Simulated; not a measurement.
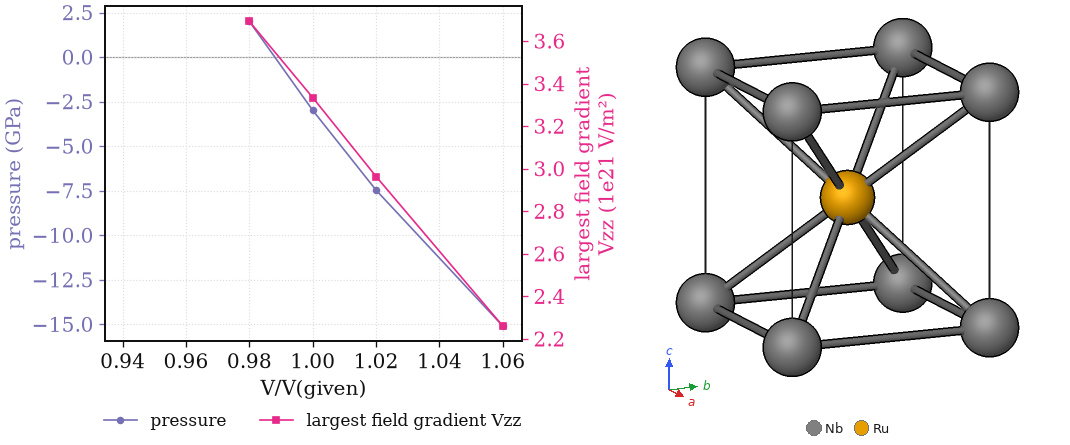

The picture above shows the pressure and largest field gradient Vzz against V/V(given) for NbRu, space group P4/mmm (No. 123). The conventional cell is drawn beside the plot.

Cell as given: a = 3.053 Å, b = 3.053 Å, c = 3.425 Å, α = 90.00°, β = 90.00°, γ = 90.00°; 2 atoms.

Calculation: periodic Kohn-Sham DFT of a crystal at fixed atoms, scaled to the stated factor times the given cell; pressure positive in compression. Level: r2SCAN.

- method: frozen-core PAW
- relativity: scalar
- k mesh: 13×13×12
- occupations: Fermi–Dirac
- smearing width: 0.03 eV
- wave cutoff: 500 eV
- PAW set: soft_2

V(given) is 15.97 Å³/atom.

The point at V/V(given) 0.941 is left out of the plot. What does the calculation give there?

```
V/V(given)  pressure (GPa)  largest field gradient Vzz (1e21 V/m²)
     0.941            13.5                                   4.354
```

Keep in mind: PAW files made with PBE; field gradient without spin-orbit coupling on heavy atoms; no gap: field gradients move with the k mesh; the atomic fractions, and in a volume scan the shape, are frozen while scaling, which makes layered, chain and framework solids too stiff.

Timing: 5 timed runs behind this (inputs of 2 atoms) took 17 to 37 s of wall time each (median 18 s), on one thread of Arm Neoverse V1. Launch command: `dft run input.yaml --threads 1 --pin off --max-ram 2048MiB --backend cpu --events-out ev --progress --plain --runs-dir out`. The hosts were shared, so the times are rough. The program was a development build.
